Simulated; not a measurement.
System: NaZn₁₅S₁₆ (cell with a defect).

```
Na Zn S
1.0
    -5.35615   -5.35615    5.35615
     5.35615    5.35615    5.35615
    -5.35615    5.35615   -5.35615
Na Zn S
1 15 16
Direct
  0.25000 0.50000 0.25000
  0.50297 0.50000 0.99838
  0.25000 0.75297 0.99838
  0.75000 0.50000 0.75000
  0.50162 0.75162 0.75459
  0.25000 0.00000 0.75000
  0.99838 0.50000 0.50297
  0.75459 0.75162 0.50162
  0.50162 0.00459 0.50162
  0.25000 0.24838 0.50297
  0.99838 0.75297 0.25000
  0.75000 0.00000 0.25000
  0.50297 0.24838 0.25000
  0.99703 0.99541 0.99703
  0.74541 0.24703 0.99703
  0.99703 0.24703 0.74541
  0.97413 0.22413 0.97413
  0.25000 0.24905 0.75276
  0.99905 0.50000 0.75276
  0.50095 0.25370 0.50095
  0.25000 0.50000 0.52587
  0.00370 0.75095 0.50095
  0.75276 0.24905 0.25000
  0.52587 0.50000 0.25000
  0.25000 0.77587 0.25000
  0.99905 0.00276 0.25000
  0.75276 0.50000 0.99905
  0.50095 0.75095 0.00370
  0.25000 0.00276 0.99905
  0.74724 0.74630 0.74724
  0.49630 0.99724 0.74724
  0.74724 0.99724 0.49630
```

Spin-polarised.

These are results of DFT PBEsol, scalar-relativistic, plane waves, PAW, not measurements.

What will maps of the valence pseudo-density and electron localisation function show?

Zn–S (2.27 Å): ρ at the midpoint is about 0.55 e/Å³; the ELF peaks at about 0.90 in the valence shell of S, 0.9 Å from its nucleus, and is about 0.55 at the midpoint.
Na–S (2.56 Å): ρ is about 0.26 e/Å³ halfway; the ELF peaks at about 0.90 in the valence shell of S, 0.8 Å from its nucleus, and is about 0.55 at the midpoint.
Zn–S (2.32 Å): ρ at the midpoint is about 0.51 e/Å³; the ELF peaks at about 0.90 in the valence shell of S, 0.9 Å from its nucleus, and is about 0.55 at the midpoint.

Metal or insulator at this level of theory?

It has no gap at the Fermi level in this calculation.

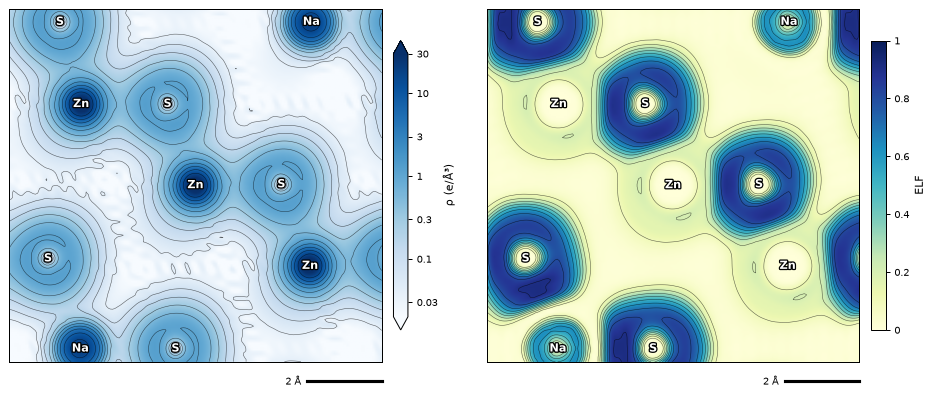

Computed valence pseudo-density and electron localisation function on the (100) plane of the calculation cell, in this order. 

In a PAW calculation such maps are meaningful between the atoms, not at the nuclei.

Run time: the PBEsol relaxation behind this (32 atoms in its input) needed 71 s (wall time) on 8 threads of Arm Neoverse V1, with a peak memory of 2.3 GiB. Command: `dft run input.yaml --threads 8 --pin off --max-ram 16384MiB --backend cpu --events-out ev --progress --plain --runs-dir out`. The host was shared, so the time is rough. The program was a development build.
